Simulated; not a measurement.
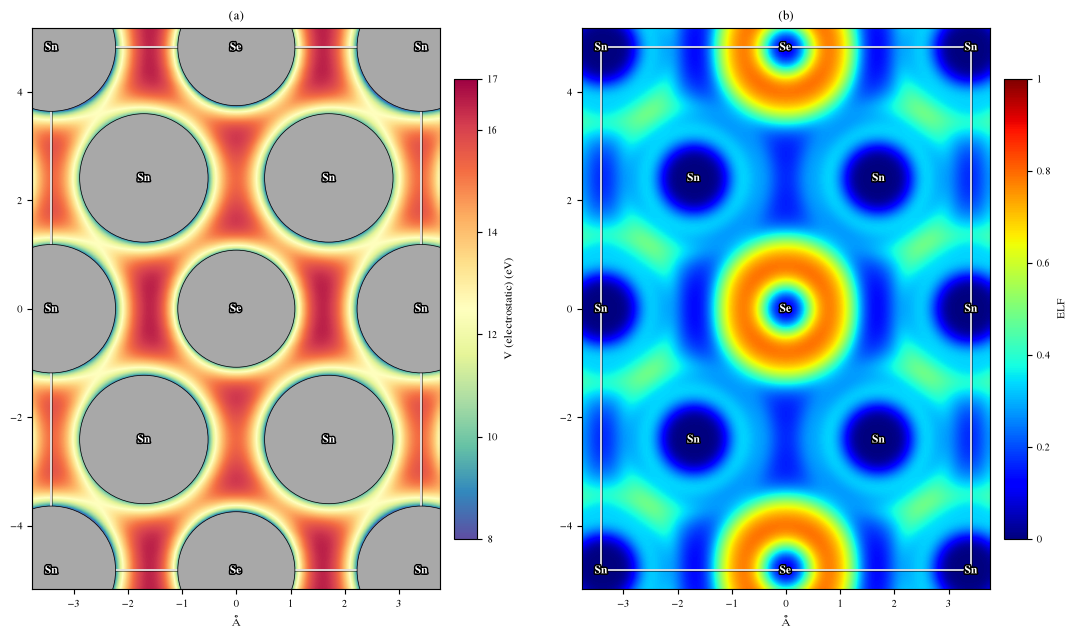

Sn3Se. (a) electrostatic potential energy of an electron; (b) ELF on the (110) plane of the conventional cell. Grey discs cover the atomic cores in the potential map.

Space group Fm-3m; a cell that goes back to a database of computed crystals (as listed there, or changed since), not necessarily the ambient phase; computed pressure about 20 GPa in this cell.

The calculation used Kohn-Sham DFT of a periodic cell, PBEsol, built-in PAW.

In a PAW calculation such maps are meaningful between the atoms, not at the nuclei.

Q: Read the bonding off the picture.

A:
- The plane passes through Sn and Se nuclei.
- Sn–Se (2.96 Å): the ELF is about 0.35 at the midpoint.
- Outside the cores the potential energy rises away from the atoms and is highest about 1.6 Å from the nearest atoms; its zero is arbitrary.

Cost: the PBEsol cell relaxation behind this (4 atoms in its input) took 11 s of wall time on 2 threads of Arm Neoverse V2, with a peak memory of 0.4 GiB. The host was shared, and the program was a development build.
